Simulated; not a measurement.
Input file:

```
crystal:
  lattice:
    - [3.7217343397, 6.4462329687, -3.8272518352]
    - [3.7217343397, -6.4462329687, -3.8272518352]
    - [-7.4434686795, 0.0, -3.8272518352]
  atoms:
    - { symbol: W, position: [0.6666666667, 0.1666666667, 0.1666666667] }
    - { symbol: W, position: [0.3333333333, 0.8333333333, 0.8333333333] }
    - { symbol: W, position: [0.0, 0.5, 0.5] }
    - { symbol: W, position: [0.5, 1.0, 0.5] }
    - { symbol: W, position: [0.1666666667, 0.6666666667, 0.1666666667] }
    - { symbol: W, position: [0.8333333333, 0.3333333333, 0.8333333333] }
    - { symbol: W, position: [0.8333333333, 0.8333333333, 0.3333333333] }
    - { symbol: W, position: [0.5, 0.5, 0.0] }
    - { symbol: W, position: [0.1666666667, 0.1666666667, 0.6666666667] }
    - { symbol: S, position: [0.8809113141, 0.4524220192, 0.6666666667] }
    - { symbol: O, position: [0.5475779808, 0.1190886859, 0.3333333333] }
    - { symbol: O, position: [0.2142446475, 0.7857553525, 0.0] }
    - { symbol: O, position: [0.1190886859, 0.3333333333, 0.5475779808] }
    - { symbol: O, position: [0.7857553525, 0.0, 0.2142446475] }
    - { symbol: O, position: [0.4524220192, 0.6666666667, 0.8809113141] }
    - { symbol: O, position: [0.1190886859, 0.5475779808, 0.3333333333] }
    - { symbol: O, position: [0.7857553525, 0.2142446475, 0.0] }
    - { symbol: O, position: [0.4524220192, 0.8809113141, 0.6666666667] }
    - { symbol: O, position: [0.6666666667, 0.4524220192, 0.8809113141] }
    - { symbol: O, position: [0.3333333333, 0.1190886859, 0.5475779808] }
    - { symbol: O, position: [0.0, 0.7857553525, 0.2142446475] }
    - { symbol: O, position: [0.6666666667, 0.1666666667, 0.6666666667] }
    - { symbol: O, position: [0.3333333333, 0.8333333333, 0.3333333333] }
    - { symbol: O, position: [1.0, 0.5, 1.0] }
    - { symbol: O, position: [0.6666666667, 0.6666666667, 0.1666666667] }
    - { symbol: O, position: [0.3333333333, 0.3333333333, 0.8333333333] }
    - { symbol: O, position: [0.0, 0.0, 0.5] }
    - { symbol: O, position: [0.8333333333, 0.3333333333, 0.3333333333] }
    - { symbol: O, position: [0.5, 1.0, 1.0] }
    - { symbol: O, position: [0.1666666667, 0.6666666667, 0.6666666667] }
    - { symbol: O, position: [0.6666666667, 0.8809113141, 0.4524220192] }
    - { symbol: O, position: [0.3333333333, 0.5475779808, 0.1190886859] }
    - { symbol: O, position: [0.0, 0.2142446475, 0.7857553525] }
    - { symbol: O, position: [0.5475779808, 0.3333333333, 0.1190886859] }
    - { symbol: O, position: [0.2142446475, 0.0, 0.7857553525] }
    - { symbol: O, position: [0.8809113141, 0.6666666667, 0.4524220192] }
  host:
    lattice:
      - [7.4434686795, 0.0, 0.0]
      - [-3.7217343397, 6.4462329687, 0.0]
      - [0.0, 0.0, 3.8272518352]
    atoms:
      - { symbol: W, position: [0.5, 0.5, 0.0] }
      - { symbol: W, position: [0.0, 0.5, 0.0] }
      - { symbol: W, position: [0.5, 0.0, 0.0] }
      - { symbol: O, position: [0.2142446475, 0.4284892949, 0.0] }
      - { symbol: O, position: [0.5715107051, 0.7857553525, 0.0] }
      - { symbol: O, position: [0.7857553525, 0.5715107051, 0.0] }
      - { symbol: O, position: [0.7857553525, 0.2142446475, 0.0] }
      - { symbol: O, position: [0.0, 0.5, 0.5] }
      - { symbol: O, position: [0.5, 0.0, 0.5] }
      - { symbol: O, position: [0.5, 0.5, 0.5] }
      - { symbol: O, position: [0.2142446475, 0.7857553525, 0.0] }
      - { symbol: O, position: [0.4284892949, 0.2142446475, 0.0] }
basis:
  ecutwfc: 420
  xc_grid: 2
kpoints:
  mp_grid: { grid: [2, 2, 2], shift: [0.5, 0.5, 0.5] }
hamiltonian:
  xc: pbe
  hubbard: { sites: [{ species: W, l: d, u_eff: 6.2 }] }
scf:
  occupations: { method: gaussian, width: 0.01 }
output:
  forces: true
  stress: false
  eigenvalues: true
  charged_corrections: { defect_position: [0.88091131, 0.45242202, 0.66666667] }
  write_density: true
  write_potential: true
  elf: true
  volumetric_format: npy
relax:
  adjacent_minimum: "off"
  f_tol: 0.025
  max_steps: 45
```

Launched as:

```sh
dft run input.yaml --threads 4 --pin off --max-ram 10240MiB --backend cpu --events-out ev --progress --plain --runs-dir out
```

The fields are those of the run's last geometry, not of the input's.

Hubbard U of 6.2 eV on W d only.

Theory: DFT PBE+U, scalar-relativistic, plane waves, PAW.

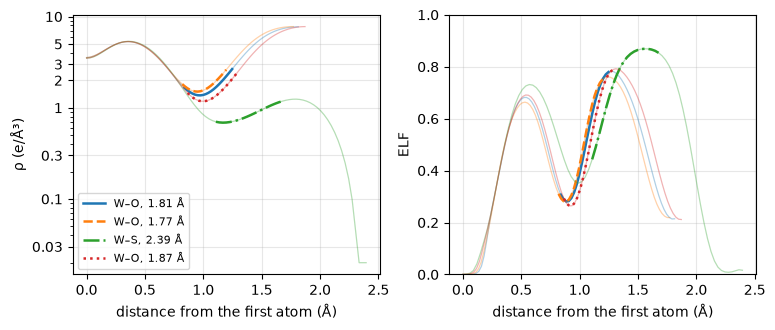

W9SO26 (cell with a defect). Valence charge density (pseudo) and electron localisation function along straight lines between neighbouring atoms. Thin, pale parts lie inside the atomic spheres.

In a PAW calculation such maps are meaningful between the atoms, not at the nuclei.

What can be read from the curves?

Answer. W–O (1.81 Å): ρ is about 1.4 e/Å³ halfway; the ELF peaks at about 0.80 in the valence shell of O, 0.5 Å from its nucleus, and drops to about 0.30 between the two atoms.
W–O (1.77 Å): ρ at the midpoint is about 1.6 e/Å³; the ELF peaks at about 0.75 in the valence shell of O, 0.5 Å from its nucleus, and drops to about 0.30 between the two atoms.
W–S (2.39 Å): ρ is about 0.69 e/Å³ halfway; the ELF peaks at about 0.85 in the valence shell of S, 0.8 Å from its nucleus, and is about 0.60 at the midpoint.
W–O (1.87 Å): ρ is about 1.2 e/Å³ halfway; the ELF peaks at about 0.80 in the valence shell of O, 0.6 Å from its nucleus, and drops to about 0.25 between the two atoms.

Run time: a run of the PBE+U relaxation behind this (36 atoms in its input) took 4.6 min of wall time on 4 threads of Arm Neoverse V1, with a peak memory of 1.7 GiB. The machine was shared, and the program was a development build.
